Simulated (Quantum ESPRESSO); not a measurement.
AlRu: relaxation of cell and atoms (part 3 of 4)

Continued. System: AlRu (Pm-3m, 2 atoms in the cell). Method: Kohn-Sham DFT of a periodic cell, AM05, spin-orbit coupling, PseudoDojo 0.4 FR PBE standard, no spin polarisation (Quantum ESPRESSO 7.5); cutoff 1142.88 eV, 6×6×6 k-mesh, cold smearing of 0.2 eV. The structure derives from an entry of the Crystallography Open Database.

Geometry of the input (Å; fractional positions):
```
2.9916  0.0000  0.0000
0.0000  2.9916  0.0000
0.0000  0.0000  2.9916
Ru 0.5000  0.5000  0.5000
Al 0.0000  0.0000  0.0000
```

Log, continued
```
     The total energy is F=E-TS. E is the sum of the following terms:
     one-electron contribution =     -67.88050597 Ry
     hartree contribution      =      44.92815776 Ry
     xc contribution           =     -36.11200016 Ry
     ewald contribution        =    -147.41980527 Ry

     convergence has been achieved in   5 iterations

     Forces acting on atoms (cartesian axes, Ry/au):

     atom    1 type  1   force =     0.00000000    0.00000000    0.00000000
     atom    2 type  2   force =     0.00000000    0.00000000    0.00000000

     Total force =     0.000000     Total SCF correction =     0.000000

     Computing stress (Cartesian axis) and pressure

          total   stress  (Ry/bohr**3)                   (kbar)     P=       -0.12
  -0.00000082   0.00000000   0.00000000           -0.12        0.00        0.00
   0.00000000  -0.00000082   0.00000000            0.00       -0.12        0.00
   0.00000000   0.00000000  -0.00000082            0.00        0.00       -0.12

     Energy error            =      3.6E-06 Ry
     Gradient error          =      0.0E+00 Ry/Bohr
     Cell gradient error     =      1.2E-01 kbar

     bfgs converged in   3 scf cycles and   2 bfgs steps
     (criteria: energy <  1.0E-05 Ry, force <  4.0E-04 Ry/Bohr, cell <  3.0E-01 kbar)

     End of BFGS Geometry Optimization

     Final enthalpy           =    -206.4840120345 Ry

     File ./tmp/pwscf.bfgs deleted, as requested
Begin final coordinates
     new unit-cell volume =    177.74249 a.u.^3 (    26.33872 Ang^3 )
     density =      8.07308 g/cm^3

CELL_PARAMETERS (bohr)
   5.622512414   0.000000000   0.000000000
   0.000000000   5.622512414   0.000000000
   0.000000000   0.000000000   5.622512414

ATOMIC_POSITIONS (bohr)
Ru               2.8112562070        2.8112562070        2.8112562070
Al               0.0000000000        0.0000000000        0.0000000000
End final coordinates

     Final scf calculation at the relaxed structure.
     The G-vectors are recalculated for the final unit cell
     Results may differ from those at the preceding step.

     G-vector sticks info
     --------------------
     sticks:   dense  smooth     PW     G-vecs:    dense   smooth      PW
     Sum         853     853    261                18613    18613    3119

     Using Slab Decomposition

     bravais-lattice index     =            0
     lattice parameter (alat)  =       5.6533  a.u.
     unit-cell volume          =     177.7425 (a.u.)^3
     number of atoms/cell      =            2
     number of atomic types    =            2
     number of electrons       =        19.00
     number of Kohn-Sham states=           32
     kinetic-energy cutoff     =      84.0000  Ry
     charge density cutoff     =     336.0000  Ry
     scf convergence threshold =      4.0E-12
     mixing beta               =       0.5000
     number of iterations used =            8  plain     mixing
     press convergence thresh. =      3.0E-01
     Exchange-correlation= XC-000I-000I-120L-135L-000I-000I
                           (   0   0 120 135   0   0   0)
     Non magnetic calculation with spin-orbit

     celldm(1)=   5.653305  celldm(2)=   0.000000  celldm(3)=   0.000000
     celldm(4)=   0.000000  celldm(5)=   0.000000  celldm(6)=   0.000000

     crystal axes: (cart. coord. in units of alat)
               a(1) = (   0.994553   0.000000   0.000000 )
               a(2) = (   0.000000   0.994553   0.000000 )
               a(3) = (   0.000000   0.000000   0.994553 )

     reciprocal axes: (cart. coord. in units 2 pi/alat)
               b(1) = (  1.005477  0.000000  0.000000 )
               b(2) = (  0.000000  1.005477  0.000000 )
               b(3) = (  0.000000  0.000000  1.005477 )

     PseudoPot. # 1 for Ru read from file:
     Ru.upf
     Pseudo is Norm-conserving + core correction, Zval = 16.0
     Generated using ONCVPSP code by D. R. Hamann
     Using radial grid of 1584 points, 10 beta functions with:
                l(1) =   0
                l(2) =   0
                l(3) =   1
                l(4) =   1
                l(5) =   1
                l(6) =   1
                l(7) =   2
                l(8) =   2
                l(9) =   2
               l(10) =   2

     PseudoPot. # 2 for Al read from file:
     Al.upf
     Pseudo is Norm-conserving + core correction, Zval =  3.0
     Generated using ONCVPSP code by D. R. Hamann
     Using radial grid of 1876 points, 10 beta functions with:
                l(1) =   0
                l(2) =   0
                l(3) =   1
                l(4) =   1
                l(5) =   1
                l(6) =   1
                l(7) =   2
                l(8) =   2
                l(9) =   2
               l(10) =   2

     atomic species   valence    mass     pseudopotential
     Ru               16.00   101.07000     Ru( 1.00)
     Al                3.00    26.98150     Al( 1.00)

     48 Sym. Ops., with inversion, found

   Cartesian axes

     site n.     atom                  positions (alat units)
         1        Ru     tau(   1) = (   0.4972766   0.4972766   0.4972766  )
         2        Al     tau(   2) = (   0.0000000   0.0000000   0.0000000  )

     number of k points=    20  Marzari-Vanderbilt smearing, width (Ry)=  0.0147
                       cart. coord. in units 2pi/alat
        k(    1) = (   0.0000000   0.0000000   0.0000000), wk =   0.0046296
        k(    2) = (   0.0000000   0.0000000   0.1675794), wk =   0.0277778
        k(    3) = (   0.0000000   0.0000000   0.3351589), wk =   0.0277778
        k(    4) = (   0.0000000   0.0000000  -0.5027383), wk =   0.0138889
        k(    5) = (   0.0000000   0.1675794   0.1675794), wk =   0.0555556
        k(    6) = (   0.0000000   0.1675794   0.3351589), wk =   0.1111111
        k(    7) = (   0.0000000   0.1675794  -0.5027383), wk =   0.0555556
        k(    8) = (   0.0000000   0.3351589   0.3351589), wk =   0.0555556
        k(    9) = (   0.0000000   0.3351589  -0.5027383), wk =   0.0555556
        k(   10) = (   0.0000000  -0.5027383  -0.5027383), wk =   0.0138889
        k(   11) = (   0.1675794   0.1675794   0.1675794), wk =   0.0370370
        k(   12) = (   0.1675794   0.1675794   0.3351589), wk =   0.1111111
        k(   13) = (   0.1675794   0.1675794  -0.5027383), wk =   0.0555556
        k(   14) = (   0.1675794   0.3351589   0.3351589), wk =   0.1111111
        k(   15) = (   0.1675794   0.3351589  -0.5027383), wk =   0.1111111
        k(   16) = (   0.1675794  -0.5027383  -0.5027383), wk =   0.0277778
        k(   17) = (   0.3351589   0.3351589   0.3351589), wk =   0.0370370
        k(   18) = (   0.3351589   0.3351589  -0.5027383), wk =   0.0555556
        k(   19) = (   0.3351589  -0.5027383  -0.5027383), wk =   0.0277778
        k(   20) = (  -0.5027383  -0.5027383  -0.5027383), wk =   0.0046296

     Dense  grid:    18613 G-vectors     FFT dimensions: (  36,  36,  36)

     WARNING: libxc functional with ID  120 depends
      on external parameters: check the user_guide of
      QE if you need to modify them or to check their
      default values.

     WARNING: libxc functional with ID  135 depends
      on external parameters: check the user_guide of
      QE if you need to modify them or to check their
      default values.

     Initial potential from superposition of free atoms

     starting charge      18.9968, renormalised to      19.0000
     Starting wfcs are   28 randomized atomic wfcs +    4 random wfcs

     Self-consistent Calculation

     iteration #  1     ecut=    84.00 Ry     beta= 0.50
     Davidson diagonalization with overlap
     c_bands:  2 eigenvalues not converged
     c_bands:  2 eigenvalues not converged
     c_bands:  2 eigenvalues not converged
     c_bands:  1 eigenvalues not converged
     c_bands:  1 eigenvalues not converged
     ethr =  1.00E-06,  avg # of iterations = 14.1

     total energy              =    -206.39269558 Ry
     estimated scf accuracy    <       0.24086520 Ry

     iteration #  2     ecut=    84.00 Ry     beta= 0.50
     Davidson diagonalization with overlap
     ethr =  1.27E-03,  avg # of iterations =  1.9

     total energy              =    -206.44933667 Ry
     estimated scf accuracy    <       0.19358242 Ry

     iteration #  3     ecut=    84.00 Ry     beta= 0.50
     Davidson diagonalization with overlap
     ethr =  1.02E-03,  avg # of iterations =  1.5

     total energy              =    -206.48359388 Ry
     estimated scf accuracy    <       0.00288628 Ry

     iteration #  4     ecut=    84.00 Ry     beta= 0.50
     Davidson diagonalization with overlap
     ethr =  1.52E-05,  avg # of iterations =  2.0

     total energy              =    -206.48400053 Ry
     estimated scf accuracy    <       0.00000924 Ry

     iteration #  5     ecut=    84.00 Ry     beta= 0.50
     Davidson diagonalization with overlap
     ethr =  4.86E-08,  avg # of iterations =  3.6

     total energy              =    -206.48400548 Ry
     estimated scf accuracy    <       0.00000199 Ry

     iteration #  6     ecut=    84.00 Ry     beta= 0.50
     Davidson diagonalization with overlap
     ethr =  1.05E-08,  avg # of iterations =  1.4

     total energy              =    -206.48400563 Ry
     estimated scf accuracy    <       0.00000011 Ry

     iteration #  7     ecut=    84.00 Ry     beta= 0.50
     Davidson diagonalization with overlap
     ethr =  5.61E-10,  avg # of iterations =  2.0

     total energy              =    -206.48400566 Ry
     estimated scf accuracy    <          3.6E-09 Ry

     iteration #  8     ecut=    84.00 Ry     beta= 0.50
     Davidson diagonalization with overlap
     ethr =  1.92E-11,  avg # of iterations =  2.3

     total energy              =    -206.48400566 Ry
     estimated scf accuracy    <          7.7E-10 Ry

     iteration #  9     ecut=    84.00 Ry     beta= 0.50
     Davidson diagonalization with overlap
     ethr =  4.06E-12,  avg # of iterations =  1.9

     total energy              =    -206.48400566 Ry
     estimated scf accuracy    <          3.9E-11 Ry

     iteration # 10     ecut=    84.00 Ry     beta= 0.50
     Davidson diagonalization with overlap
     ethr =  2.03E-13,  avg # of iterations =  2.4

     End of self-consistent calculation

          k = 0.0000 0.0000 0.0000 (  2325 PWs)   bands (ev):

   -55.2899 -55.2899 -27.5972 -27.5972 -24.2087 -24.2087 -24.2087 -24.2087
     6.6262   6.6262  12.7279  12.7279  12.7279  12.7279  16.5444  16.5444
    16.5444  16.5444  16.7601  16.7601  22.3914  22.3914  22.6874  22.6874
    22.6874  22.6874  27.4782  27.4782  27.4782  27.4782  31.8186  31.8186

          k = 0.0000 0.0000 0.1676 (  2305 PWs)   bands (ev):

   -55.2856 -55.2856 -27.6104 -27.6104 -24.2483 -24.2483 -24.2034 -24.2034
     7.1579   7.1579  12.8673  12.8673  12.9113  12.9113  15.9641  15.9641
    16.0846  16.0846  16.6953  16.6953  20.7036  20.7036  23.4792  23.4792
    23.6780  23.6780  26.4057  26.4057  28.7971  28.7971  33.5569  33.5569

          k = 0.0000 0.0000 0.3352 (  2316 PWs)   bands (ev):

   -55.2770 -55.2770 -27.6379 -27.6379 -24.3251 -24.3251 -24.1928 -24.1928
     8.6226   8.6226  12.4706  12.4706  13.3193  13.3193  15.0799  15.0799
    15.2019  15.2019  16.8160  16.8160  18.9628  18.9628  24.6371  24.6371
    25.5837  25.5837  25.7879  25.7879  29.6856  29.6856  31.5076  31.5076

          k = 0.0000 0.0000-0.5027 (  2360 PWs)   bands (ev):

   -55.2727 -55.2727 -27.6522 -27.6522 -24.3623 -24.3623 -24.1874 -24.1874
    10.4632  10.4632  10.8865  10.8865  13.5489  13.5489  14.7173  14.7173
    14.8378  14.8378  16.8825  16.8825  18.7815  18.7815  23.8495  23.8495
    27.4272  27.4272  27.6648  27.6648  29.3336  29.3336  29.4289  29.4289

          k = 0.0000 0.1676 0.1676 (  2309 PWs)   bands (ev):

   -55.2813 -55.2813 -27.6231 -27.6231 -24.2651 -24.2651 -24.2201 -24.2201
     7.6648   7.6648  13.0070  13.0070  13.1301  13.1301  15.3779  15.3779
    15.9950  15.9950  16.2602  16.2602  21.0621  21.0621  21.9707  21.9707
    24.5236  24.5236  26.6816  26.6816  29.8937  29.8937  32.8656  32.8656

          k = 0.0000 0.1676 0.3352 (  2304 PWs)   bands (ev):

   -55.2728 -55.2728 -27.6495 -27.6495 -24.3333 -24.3333 -24.2167 -24.2167
     9.0379   9.0379  12.5617  12.5617  13.5575  13.5575  14.8247  14.8247
    15.2469  15.2469  16.3119  16.3119  19.2426  19.2426  23.2304  23.2304
    25.6021  25.6021  26.5362  26.5362  29.9042  29.9042  31.3353  31.3353

          k = 0.0000 0.1676-0.5027 (  2300 PWs)   bands (ev):

   -55.2685 -55.2685 -27.6633 -27.6633 -24.3693 -24.3693 -24.2119 -24.2119
    10.7548  10.7548  11.0339  11.0339  13.8417  13.8417  14.7227  14.7227
    14.8989  14.8989  16.3910  16.3910  18.7243  18.7243  24.0669  24.0669
    25.3744  25.3744  27.8959  27.8959  28.7902  28.7902  28.8524  28.8524

          k = 0.0000 0.3352 0.3352 (  2318 PWs)   bands (ev):

   -55.2643 -55.2643 -27.6738 -27.6738 -24.3720 -24.3720 -24.2400 -24.2400
     9.9476   9.9476  12.4733  12.4733  14.1826  14.1826  14.7339  14.7339
    15.3720  15.3720  15.5650  15.5650  19.0267  19.0267  22.0468  22.0468
    24.8014  24.8014  27.6106  27.6106  29.1057  29.1057  31.4049  31.4049

          k = 0.0000 0.3352-0.5027 (  2306 PWs)   bands (ev):

   -55.2601 -55.2601 -27.6864 -27.6864 -24.3998 -24.3998 -24.2422 -24.2422
    10.4429  10.4429  12.3845  12.3845  14.5302  14.5302  14.8760  14.8760
    15.1056  15.1056  15.5846  15.5846  18.4137  18.4137  22.7764  22.7764
    23.4363  23.4363  27.6978  27.6978  28.7625  28.7625  31.9492  31.9494

          k = 0.0000-0.5027-0.5027 (  2296 PWs)   bands (ev):

   -55.2559 -55.2559 -27.6985 -27.6985 -24.4228 -24.4228 -24.2484 -24.2484
    10.2713  10.2713  13.2562  13.2562  14.9056  14.9056  15.1166  15.1166
    15.1665  15.1665  15.2788  15.2788  18.0003  18.0003  21.8387  21.8387
    22.8617  22.8617  27.1868  27.1868  30.9193  30.9193  31.0764  31.0764

          k = 0.1676 0.1676 0.1676 (  2298 PWs)   bands (ev):

   -55.2771 -55.2771 -27.6354 -27.6354 -24.2612 -24.2612 -24.2570 -24.2570
     8.1440   8.1440  13.2553  13.2553  13.2772  13.2772  15.3174  15.3174
    15.5638  15.5638  15.6202  15.6202  21.9844  21.9844  22.0192  22.0192
    22.8513  22.8513  28.9700  28.9700  29.0105  29.0105  31.4708  31.4708

          k = 0.1676 0.1676 0.3352 (  2312 PWs)   bands (ev):

   -55.2686 -55.2686 -27.6608 -27.6608 -24.3347 -24.3347 -24.2471 -24.2471
     9.4136   9.4136  12.8297  12.8297  13.5675  13.5675  14.5753  14.5753
    15.3891  15.3891  15.7603  15.7603  19.7692  19.7692  23.6129  23.6129
    23.9696  23.9696  27.3723  27.3723  28.3776  28.3776  32.1346  32.1357

          k = 0.1676 0.1676-0.5027 (  2306 PWs)   bands (ev):

   -55.2643 -55.2643 -27.6741 -27.6741 -24.3713 -24.3713 -24.2412 -24.2412
    10.7750  10.7750  11.5634  11.5634  13.7476  13.7476  14.1703  14.1703
    15.8226  15.8226  15.9906  15.9906  18.7951  18.7951  24.4207  24.4207
    25.4333  25.4333  26.1889  26.1889  26.6548  26.6548  31.4119  31.4119

          k = 0.1676 0.3352 0.3352 (  2322 PWs)   bands (ev):

   -55.2602 -55.2602 -27.6844 -27.6844 -24.3653 -24.3653 -24.2779 -24.2779
    10.2254  10.2254  12.7931  12.7931  13.5412  13.5412  14.5676  14.5676
    15.6049  15.6049  15.7559  15.7559  19.9174  19.9174  22.1513  22.1513
    24.7193  24.7193  25.3654  25.3654  29.0615  29.0615  30.0135  30.0135

          k = 0.1676 0.3352-0.5027 (  2316 PWs)   bands (ev):

   -55.2560 -55.2560 -27.6967 -27.6967 -24.3938 -24.3938 -24.2791 -24.2791
    10.6759  10.6759  12.6656  12.6656  13.3125  13.3125  14.4743  14.4743
    15.7986  15.7986  16.8648  16.8648  18.7110  18.7110  22.9788  22.9788
    23.2933  23.2933  25.4637  25.4637  28.3092  28.3092  29.8032  29.8032

          k = 0.1676-0.5027-0.5027 (  2332 PWs)   bands (ev):

   -55.2518 -55.2518 -27.7085 -27.7085 -24.4159 -24.4159 -24.2861 -24.2861
    10.5569  10.5569  13.2507  13.2507  13.3661  13.3661  14.0655  14.0655
    17.1303  17.1303  17.3479  17.3479  18.0284  18.0284  21.8015  21.8015
    22.0665  22.0665  25.8750  25.8750  29.0316  29.0316  29.1961  29.1961

          k = 0.3352 0.3352 0.3352 (  2311 PWs)   bands (ev):

   -55.2519 -55.2519 -27.7066 -27.7066 -24.3533 -24.3533 -24.3501 -24.3501
    10.8136  10.8136  12.5875  12.5875  12.6669  12.6669  15.7787  15.7787
    15.9754  15.9754  16.1752  16.1752  21.7267  21.7267  21.7845  21.7845
    21.7902  21.7902  26.4026  26.4026  26.9428  26.9428  27.0629  27.0629

          k = 0.3352 0.3352-0.5027 (  2322 PWs)   bands (ev):

   -55.2477 -55.2477 -27.7182 -27.7182 -24.3876 -24.3876 -24.3449 -24.3449
    11.1401  11.1401  12.2512  12.2512  12.3817  12.3817  15.9594  15.9594
    16.2236  16.2236  18.5279  18.5279  19.1589  19.1589  21.1968  21.1968
    23.4466  23.4466  24.9621  24.9621  25.8527  25.8527  27.7412  27.7412

          k = 0.3352-0.5027-0.5027 (  2308 PWs)   bands (ev):

   -55.2435 -55.2435 -27.7295 -27.7295 -24.4020 -24.4020 -24.3594 -24.3594
    11.2388  11.2388  12.0621  12.0621  12.1348  12.1348  16.1964  16.1964
    18.0679  18.0679  19.2120  19.2120  19.5111  19.5111  20.1469  20.1469
    21.4334  21.4334  25.2132  25.2132  26.4515  26.4515  26.5990  26.5990

          k =-0.5027-0.5027-0.5027 (  2320 PWs)   bands (ev):

   -55.2394 -55.2394 -27.7404 -27.7404 -24.3950 -24.3950 -24.3950 -24.3950
    11.6415  11.6415  11.6415  11.6415  11.7263  11.7263  18.0949  18.0949
    18.0949  18.0949  19.1421  19.1421  20.2020  20.2020  20.7488  20.7488
    20.7488  20.7488  25.0753  25.0753  25.0753  25.0753  25.2274  25.2274

     the Fermi energy is    16.3256 ev

!    total energy              =    -206.48400566 Ry
     estimated scf accuracy    <          1.2E-12 Ry
     smearing contrib. (-TS)   =       0.00014158 Ry
     internal energy E=F+TS    =    -206.48414724 Ry

     The total energy is F=E-TS. E is the sum of the following terms:
     one-electron contribution =     -67.88050567 Ry
     hartree contribution      =      44.92816419 Ry
     xc contribution           =     -36.11200049 Ry
     ewald contribution        =    -147.41980527 Ry

     convergence has been achieved in  10 iterations

     Forces acting on atoms (cartesian axes, Ry/au):

     atom    1 type  1   force =     0.00000000    0.00000000    0.00000000
     atom    2 type  2   force =     0.00000000    0.00000000    0.00000000

     Total force =     0.000000     Total SCF correction =     0.000000

     Computing stress (Cartesian axis) and pressure

          total   stress  (Ry/bohr**3)                   (kbar)     P=       -0.23
  -0.00000159   0.00000000   0.00000000           -0.23        0.00        0.00
   0.00000000  -0.00000159   0.00000000            0.00       -0.23        0.00
   0.00000000   0.00000000  -0.00000159            0.00        0.00       -0.23

=------------------------------------------------------------------------------=
   JOB DONE.
=------------------------------------------------------------------------------=
```

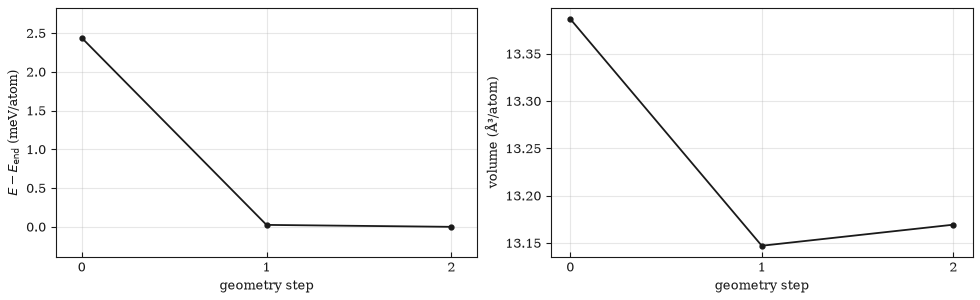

**Figure 1.** Progress of the relaxation, step by step (steps are counted from 0).

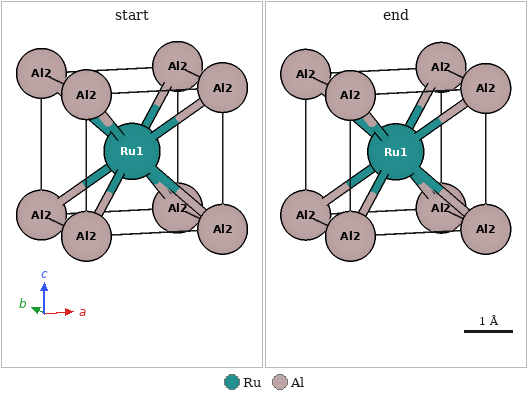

**Figure 2.** Before (left) and after (right) the relaxation, at one scale (ball-and-stick view of the cell of the calculation, seen slightly off an axis). No atom moves by more than 0.005 Å relative to the cell. Cell: a = b = c 2.992 → 2.975 Å (−0.5 %). Volume −1.6 %. Among the contacts that change: Ru1–Al2 2.591 → 2.577 Å. The space group stays Pm-3m (No. 221). The energy falls by 2.4 meV per atom in 2 geometry steps. All forces vanish by symmetry, so only the cell relaxes. (Atoms are counted from 1 in the order of the input.)

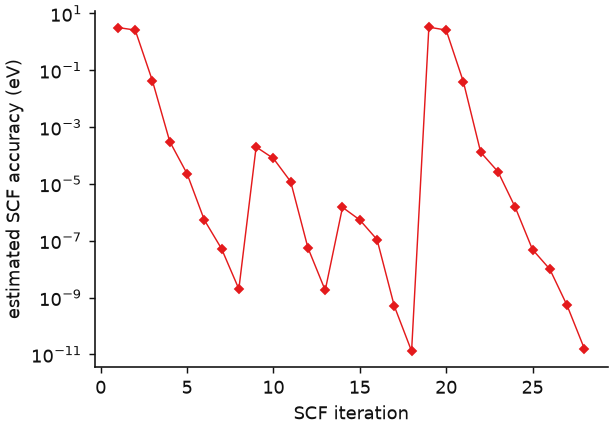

**Figure 3.** Convergence of the self-consistent field: estimated SCF accuracy against the iteration. The field takes 28 iterations in all.

The AM05 cell relaxation with spin-orbit coupling behind this (2 atoms in its input) took 2.1 min on one thread of Arm Neoverse V2. Launch command: `OMP_NUM_THREADS=1 pw.x -in pw.in > pw.out`. The host was shared, so the time is rough.
